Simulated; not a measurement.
## SnIr: single-point calculation

System: SnIr (P6₃/mmc, 4 atoms in the cell).
Method: DFT PBE, scalar-relativistic, plane waves, PAW, no spin polarisation.

The structure derives from an entry of the Crystallography Open Database. It belongs to a series of runs on one base structure; here: input drawn at random. Figures and captions count atoms from 1; the log counts them from 0 in places.

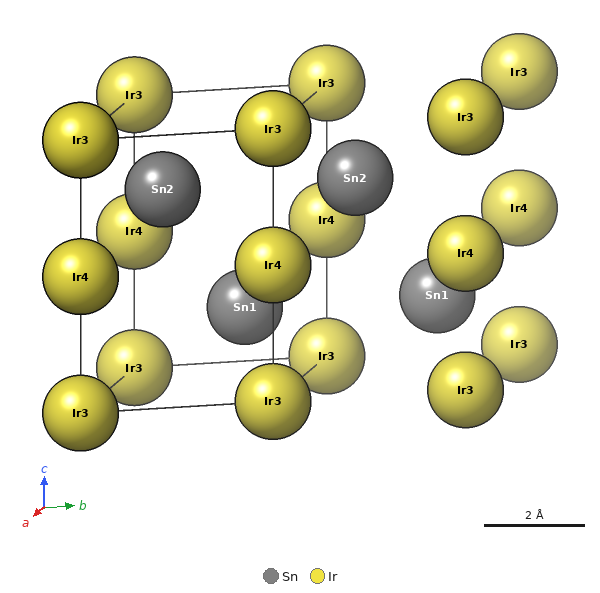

*The structure as given in the input (spheres-only view of the cell of the calculation, repeated 1 × 2 × 1, seen slightly off an axis; atoms are numbered from 1 in the order of the input).*

Input file
```yaml
crystal:
  lattice:
    - [3.9799995206, 0.0, 0.0]
    - [-1.9899997603, 3.4467806919, 0.0]
    - [0.0, 0.0, 5.63]
  atoms:
    - { symbol: Sn, position: [0.3333333333, 0.6666666667, 0.25] }
    - { symbol: Sn, position: [0.6666666667, 0.3333333333, 0.75] }
    - { symbol: Ir, position: [0.0, 0.0, 0.0] }
    - { symbol: Ir, position: [0.0, 0.0, 0.5] }
basis: {}
kpoints:
  mp_grid: { grid: [6, 6, 4] }
hamiltonian:
  xc: pbe
scf:
  occupations: { method: gaussian, width: 0.1 }
output:
  forces: true
  stress: true
  eigenvalues: true
```

Launched with:
```bash
dft run input.yaml --threads 1 --pin off --max-ram 1331MiB --backend cpu --events-out ev --progress --plain --runs-dir out
```

Output
```
Engine: dft, x86_64-unknown-linux-gnu
Pseudopotentials: kind: paw
Pseudopotential: Sn, paw, valence charge 14, recommended cutoff 420 eV (normal), Sn.paw
Pseudopotential: Ir, paw, valence charge 17, recommended cutoff 420 eV (normal), Ir.paw
Functional definition: PBE
  parameter kappa = 0.804
  parameter beta = 0.06672455060314922
  exchange = pbe_x(kappa = kappa, mu = beta*pi^2/3)
  correlation = pbe_c(beta = beta)
Crystal: 4 atoms, lattice volume = 77.233 Å³
Basis set: ecut = 420 eV, 1531 PW (Γ), exchange–correlation on 54×54×80 points (8 copies of the dense FFT grid, shifted against one another)
Bands: 38, of which v1, the nominal top of the filled ones, is band 31 counted from 1 (30 counted from 0)
Symmetry: 24 space group operations
Space group: P63/mmc (ITA 194), of the structure as read, at distance tolerance 4.3e-5 Å
k-points: 21 of 144
Non-local potential: Sn, projectors of the file, l = 0: 2, l = 1: 2, l = 2: 2, l = 3: 2
Non-local potential: Ir, projectors of the file, l = 0: 3, l = 1: 2, l = 2: 2, l = 3: 1
PAW form: soft (Blöchl's): semilocal exchange-correlation on the pseudo side does not see the compensation charge
PAW one-centre angular grid: Sn, 590 points (default); XC on 64 Gauss nodes
PAW one-centre angular grid: Ir, 590 points (default); XC on 64 Gauss nodes
Initial density: superposition of atomic densities (neutral atoms: chi_scale 0, normalization atom), corrected by the library's trained network
Initial wavefunctions: pseudopotential atomic-orbital guess
Functional: x = pbe(κ = 0.804, μ = 0.2195149727645171), c = pbe(β = 0.06672455060314922)
SCF iter   1: F=—  HF=-35919.826012 eV  |F-HF|=—  |Δ(HF+E_count)|=         —  Δρ=2.92e-3  dr2=5.36e-3  ethr=1.77e-3  ⟨swp⟩=6.4  Hψ=3158  notcnv=0  defer=2
preconditioner: auto → Resta (q_TF=auto, 2.630 Å⁻¹)  ε∞=4.4  [insulator: Δε(μ)=0.404 eV  Ē_g=15.454 eV  σ=0.100 eV  W_gap=0.66  n_scr=22 (ndim 8)  ℏωp=28.7 eV  f_vac=0.004  D(μ)=2.08/eV (n_scr^D=20)  ε∞_Penn≈4.4]
SCF iter   2: F=—  HF=-35919.825756 eV  |F-HF|=—  |Δ(HF+E_count)|=   2.56e-4  Δρ=1.52e-3  dr2=1.31e-3  ethr=8.65e-6  ⟨swp⟩=2.3  Hψ=1328  notcnv=0  defer=3
SCF iter   3: F=—  HF=-35919.825823 eV  |F-HF|=—  |Δ(HF+E_count)|=   6.73e-5  Δρ=1.93e-4  dr2=2.65e-5  ethr=2.12e-6  ⟨swp⟩=2.0  Hψ=1012  notcnv=0  defer=3
SCF iter   4: F=—  HF=-35919.825804 eV  |F-HF|=—  |Δ(HF+E_count)|=   1.86e-5  Δρ=4.76e-5  dr2=1.30e-6  ethr=4.27e-8  ⟨swp⟩=2.0  Hψ=1000  notcnv=0  defer=3
iter 5 did not close the SCF: its close was put off for the readings that it lacked (scf_convergence_deferred on its scf_iter line)
SCF iter   5: F=-35919.825805 eV  HF=-35919.825805 eV  |F-HF|=1.25e-8  |Δ(HF+E_count)|=   5.04e-7  Δρ=8.65e-6  dr2=5.91e-8  ethr=2.10e-9  ⟨swp⟩=2.2  Hψ=1063  notcnv=0  defer=3
SCF iter   6: F=-35919.825805 eV  HF=-35919.825805 eV  |F-HF|=4.43e-9  |Δ(HF+E_count)|=   2.59e-8  Δρ=3.26e-6  dr2=6.96e-9  ethr=9.53e-11  ⟨swp⟩=6.3  Hψ=3258  notcnv=0
SCF 1 converged in 6 iterations: F = -35919.825805 eV  dr2 = 6.96e-9
  greatest PAW one-centre occupation: 1.000 electrons in one spin orbital (limit 2), on the Ir atom at site 3 (counted from 0), in its partial waves of l = 0
```

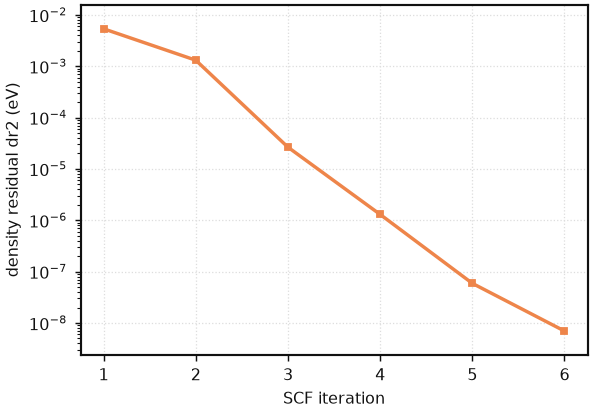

*Convergence of the self-consistent field: density residual dr2 against the SCF iteration.*

The residual falls at every step.

```
SCF converged after 6 iterations
Free energy (F): -35919.825805 eV
Harris-Foulkes:  -35919.825805 eV  (|F-HF|=4.43e-9)
Internal energy: -35919.815580 eV  (E = F + TS)
E sigma→0 (E₀):  -35919.820693 eV
Entropy (-TS):   -0.010225 eV (-2.556 meV/atom)
Fermi energy:    16.589809 eV
--- Per-component energies (eV) ---
  E_band       = -436.356968
  E_kinetic    = 1629.233726
  E_local      = -4495.494309  (includes V_loc(G=0)·N_el)
  E_nonlocal   = 85.600193
  E_hartree    = 2163.297628
  E_xc         = -1301.075585
  E_vxc        = -793.112931  (∫ρ·V_xc dr)
  E_paw        = -26729.059558  (= ΣΔE_a)
  E_vpaw       = -1189.176873  (= ΣTr[D̂ρ^β])
  E_aug_tail   = 0.000128  (compensation charges beyond the density's cutoff)
  E_ewald      = -7272.317803
  E_smearing   = -0.010225  (= −TS)
  E_closure    = -0.000000  (closes the sum)
  Σ components = -35919.825805   (vs F -35919.825805, Δ=0.00e0)
--- Forces (eV/Å), atoms counted from 1 ---
  atom   1  Sn     0.00000000    -0.00000000     0.00000000
  atom   2  Sn    -0.00000000     0.00000000    -0.00000000
  atom   3  Ir     0.00000000    -0.00000000    -0.00000000
  atom   4  Ir     0.00000000    -0.00000000     0.00000000
  max |Σ_I F_I| component: 3.68e-29 eV/Å
--- Stress (GPa, compression-positive) ---
        5.141596       0.000000      -0.000000
        0.000000       5.141596      -0.000000
       -0.000000      -0.000000       4.986734
  P = ⅓ Tr σ = 5.0900 GPa (50.900 kbar)
--- Band table (eV; the first three rows and the last of 21) ---
  k-point 0: bands = ["-74.8844", "-74.8707", "-32.0513", "-31.8088", "-31.8088", "-31.7796", "-31.7796", "-31.7550", "-4.6813", "-4.6813", "-4.6118", "-4.6118", "-4.6065", "-4.6038", "-4.5840", "-4.5840", "-4.5793", "-4.5793", "5.4324", "10.1511", "10.6047", "12.2735", "12.2735", "12.2907", "13.7342", "13.7342", "14.5707", "14.5707", "15.9979", "15.9979", "19.1569", "19.3521", "19.3521", "21.3632", "21.6142", "23.6574", "23.6574", "24.0038"]
  k-point 1: bands = ["-74.8824", "-74.8727", "-32.0086", "-31.8045", "-31.8045", "-31.7991", "-31.7839", "-31.7839", "-4.6675", "-4.6675", "-4.6119", "-4.6119", "-4.6057", "-4.6038", "-4.5902", "-4.5902", "-4.5870", "-4.5870", "5.7802", "8.3546", "12.4917", "12.5441", "12.5441", "12.6685", "13.9462", "13.9462", "14.1616", "14.1616", "15.3938", "15.3938", "18.1826", "20.1462", "20.3024", "20.3024", "22.0519", "23.2451", "23.2451", "24.3504"]
  k-point 2: bands = ["-74.8775", "-74.8775", "-31.9045", "-31.9045", "-31.7942", "-31.7942", "-31.7942", "-31.7942", "-4.6349", "-4.6349", "-4.6349", "-4.6349", "-4.6043", "-4.6043", "-4.5937", "-4.5937", "-4.5937", "-4.5937", "6.7853", "6.7853", "13.2791", "13.2791", "13.2791", "13.2791", "13.3462", "13.3462", "14.5391", "14.5391", "14.5391", "14.5391", "18.1209", "18.1209", "21.9731", "21.9731", "21.9731", "21.9731", "23.3166", "23.3166"]
  k-point 20: bands = ["-74.8774", "-74.8774", "-31.9038", "-31.9038", "-31.7994", "-31.7994", "-31.7980", "-31.7980", "-4.6495", "-4.6495", "-4.6370", "-4.6370", "-4.5809", "-4.5809", "-4.5768", "-4.5768", "-4.5650", "-4.5650", "8.9210", "8.9210", "11.9755", "11.9755", "12.2302", "12.2302", "13.4800", "13.4800", "14.6396", "14.6396", "14.6411", "14.6411", "16.7078", "16.7078", "16.8373", "16.8373", "23.5511", "23.5511", "24.8864", "24.8864"]
```

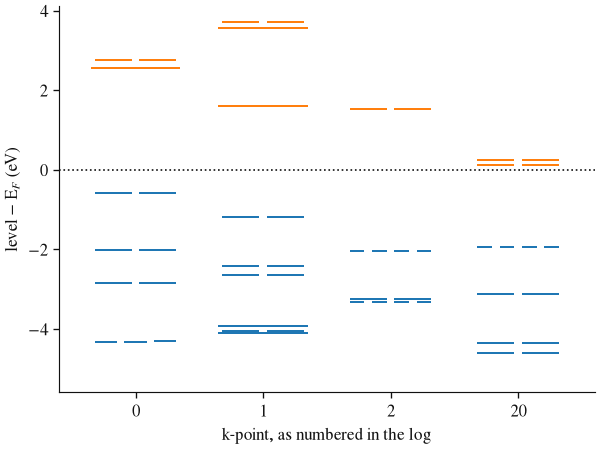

*Kohn–Sham levels near the Fermi level (dotted) at the few k-points that the log prints; levels within 0.02 eV of each other stand side by side.*

The system is metallic on the full mesh.

Results in brief

| quantity | value |
| --- | --- |
| outcome | converged |
| space group (tolerance 0.01 Å) | P6₃/mmc (194) |
| electrons treated | 62 |
| free energy | −35919.8258 eV |
| Fermi energy | 16.590 eV |
| gap on the k-point mesh | none (metallic) |
| pressure | 5.09 GPa |
| largest force (length of the vector) | under 0.001 eV/Å |
| hardware | 1 thread of an x86-64 CPU, shared host |
| wall time | 9 s |
| peak memory | 0.37 GiB |

Notes

Spin–orbit coupling is left out, which matters for Ir. The cell is under a pressure of 5.1 GPa at this level, so it is not at its equilibrium volume.
